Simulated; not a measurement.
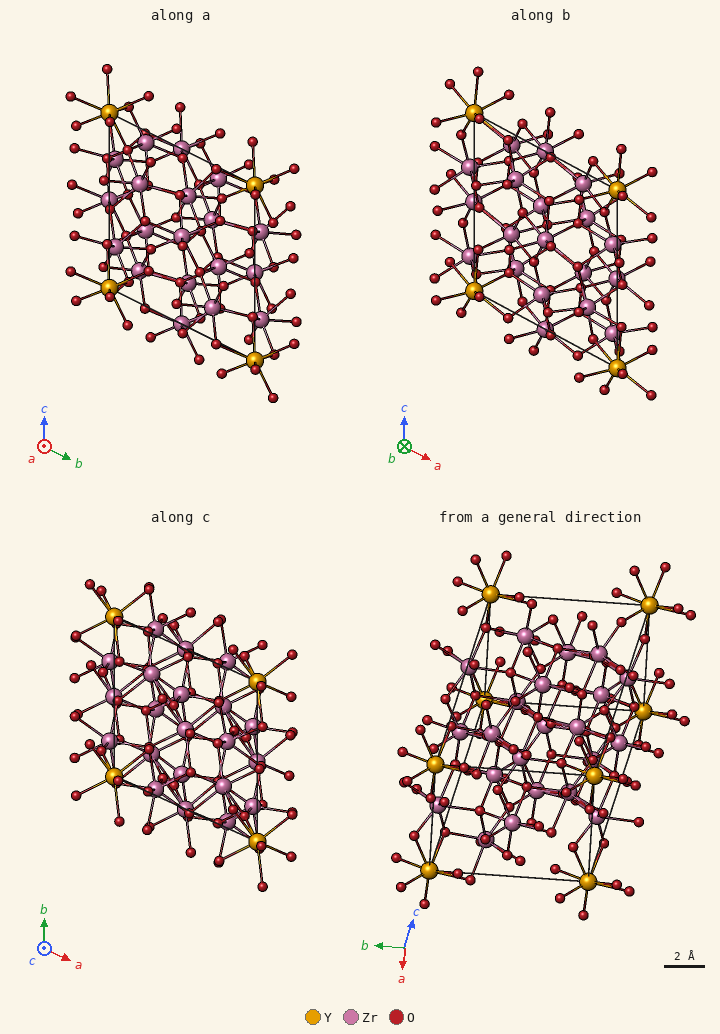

Ball-and-stick representation of a periodic structure, projected along the a axis, along the b axis, along the c axis and from a general direction. The edges of the cell (the run's own, in a reduced setting) are marked. Some neighbours outside the box are added.

The composition is YZr15O32.

Question: What lies around Zr?

Answer: Each Zr has seven O at about 2.0 to 2.3 Å. Some metal-metal contacts may not be counted.

Question: What lies around Y?

Answer: Each Y has seven O at about 2.2 to 2.3 Å. Some metal-metal contacts may not be counted.

Question: Describe the bonded network.

Answer: The bonds build a three-dimensional framework.

It goes back to a measured structure from the Crystallography Open Database, repeated into a supercell with a point defect put in. The atoms were relaxed in a fixed cell with DFT, PBE, plane-wave PAW, scalar-relativistic, frozen cores.

At this level of theory the cell isn't at rest (compressed, at 5 GPa), so its distances can differ from those at equilibrium, the more so the softer the solid.

Run time: the run behind this (48 atoms in its input) took 4.8 min (wall time) on 4 threads of Intel Xeon 6975P-C (Granite Rapids), with a peak memory of 4.4 GiB. The host was shared, so the time is rough. The program was a development build.
